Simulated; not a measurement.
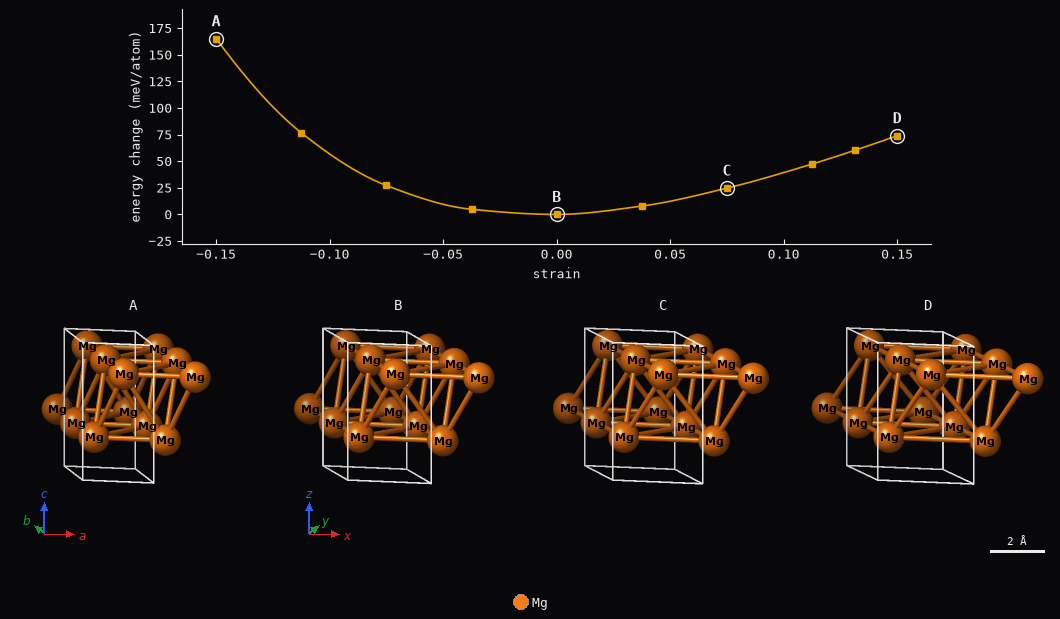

A scan of crystalline Mg (P6_3/mmc): the cell is strained along x alone, with the atoms kept at their fractional coordinates. x, y and z are the Cartesian axes of the input. The lettered frames are marked on the plot. A ball-and-stick model of the cell of the calculation, repeated 2 × 3 × 1 with one cell outlined, seen slightly off an axis.

Method: DFT PBE, scalar-relativistic, plane waves, PAW. Settings: plane-wave cutoff 420 eV; k-point mesh 18 × 18 × 10; occupations gaussian; smearing width 0.15 eV; no spin polarisation. Energies (free energies at the smearing named) are counted from the cell as listed in its source, which wasn't relaxed.

**What does the scan show?**

The lowest computed point lies at the strain 0.00 (0.0 meV/atom). At the ends of the scan the energy is 165.2 meV/atom (−0.15) and 74.0 meV/atom (0.15). The distortion takes the space group from P6_3/mmc to Cmcm. At the strain −0.15 the cell of the drawing goes a 3.209 → 2.728 Å, b 3.209 → 3.096 Å, γ 120.0° → 116.1°.

Run times: 10 of the runs behind this (PBE single point; inputs of 2 atoms) needed 5.1 to 12 s of wall time each (median 8.9 s), on one thread of Arm Neoverse V1 or virtual AMD Turin (Zen 5). The hosts were shared with other jobs. The program was a development build.
